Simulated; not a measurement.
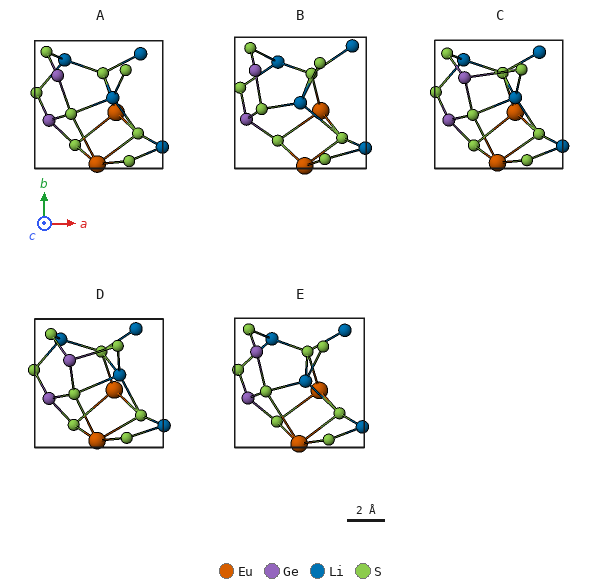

5 geometries from one relaxation of an amorphous cell of composition Li$_{2}$EuGeS$_{4}$ (coarse preliminary run), in shuffled order. A ball-and-stick model of the cell of the calculation (origin shifted), seen along the c axis.

These are results of an electronic-structure code, DFT PBEsol, scalar-relativistic, plane waves, PAW, not measurements. Set-up: plane-wave cutoff 420 eV; k-point mesh 1 × 1 × 1; occupations gaussian; smearing width 0.05 eV; collinear spin; cell relaxed at fixed shape; force threshold 0.05 eV/Å; at most 45 steps.

Question: Put them in the order of the run, from the start to the converged end.

Answer: B, E, A, C, D. They are steps 0, 3, 6, 9, 17, at +1.764 eV per cell of the calculation, +0.509 eV per cell of the calculation, +0.213 eV per cell of the calculation, +0.144 eV per cell of the calculation relative to the last. After 14 accepted moves (17 points after the start) the energy has fallen by 1.764 eV per cell of the calculation. Largest force component: 1.6 eV/Å at the start, 0.039 eV/Å at the end. Pressure: 0.56 GPa at the start and −0.02 GPa at the end. The line search rejected the trial steps at points 12, 15 of the run, counted from 0. At 1 point the geometry stayed and the basis and grid were re-selected for the new cell (energy shift of 3.3 meV per cell of the calculation at most each time). The largest moves relative to the cell, 1.21 Å, are those of Li atoms. By element the largest moves are Li 1.21 Å, Ge 1.04 Å, S 0.79 Å, Eu 0.43 Å. The drawn cell changes as follows: a = b = c 7.125 → 6.970 Å (−2.2 %); the volume changes by −6.4 %. Among the contacts that change: Li–S 2.574 → 3.781 Å, Eu–S 3.949 → 2.848 Å, Li–S 3.306 → 2.480 Å, Ge–S 3.556 → 2.740 Å. New bonds form, among them: Eu–S (3.95 → 2.85 Å). Bonds break, among them: Li–S (2.57 → 3.78 Å). Among the angles between lasting bonds that change: Li–S–Li 139.6° → 98.9°, S–Li–S 127.9° → 88.7°, Ge–S–Li 84.6° → 118.4°. The run took 29 s on 8 threads of Arm Neoverse V2 (shared host), peak memory 0.61 GiB.

Limits of the set-up: the periodic images lie only 7.1 Å apart, so the values are limited by the cell's size; 4f states are treated without a Hubbard U.
